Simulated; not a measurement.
Ga$_{2}$Pt

```
Ga Pt
1.0
     6.03554    0.00000    0.00000
     0.00000    6.03554    0.00000
     0.00000    0.00000    6.03554
Ga Pt
8 4
Cartesian
  1.5089 1.5089 1.5089
  4.5267 4.5267 1.5089
  4.5267 1.5089 4.5267
  1.5089 4.5267 4.5267
  4.5267 1.5089 1.5089
  1.5089 4.5267 1.5089
  1.5089 1.5089 4.5267
  4.5267 4.5267 4.5267
  0.0000 0.0000 0.0000
  3.0178 3.0178 0.0000
  3.0178 0.0000 3.0178
  0.0000 3.0178 3.0178
```

Space group Fm-3m; changed on purpose from its base cell (volume × 1.06); computed pressure about −7 GPa in this cell.

Theory: DFT PBEsol, scalar-relativistic, plane waves, PAW.

### Predict the valence pseudo-density and electron localisation function between the atoms.

Ga–Pt (2.61 Å): ρ is about 0.41 e/Å³ halfway; the ELF is about 0.40 at the midpoint.

### Does the calculation make it a metal, or give it a gap?

It has no gap at the Fermi level in this calculation.

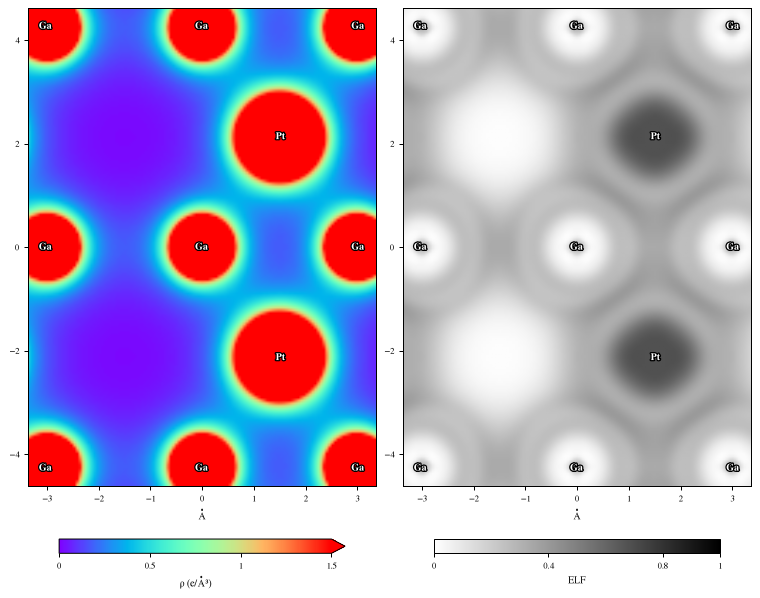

Computed valence pseudo-density and electron localisation function on the (110) plane of the conventional cell, in this order. 

Run time: a run of the PBEsol single point behind this (3 atoms in its input) took 6.6 s of wall time on one thread of Arm Neoverse V1, with a peak memory of 0.37 GiB. The host was shared, so the time is rough. The program was a development build.
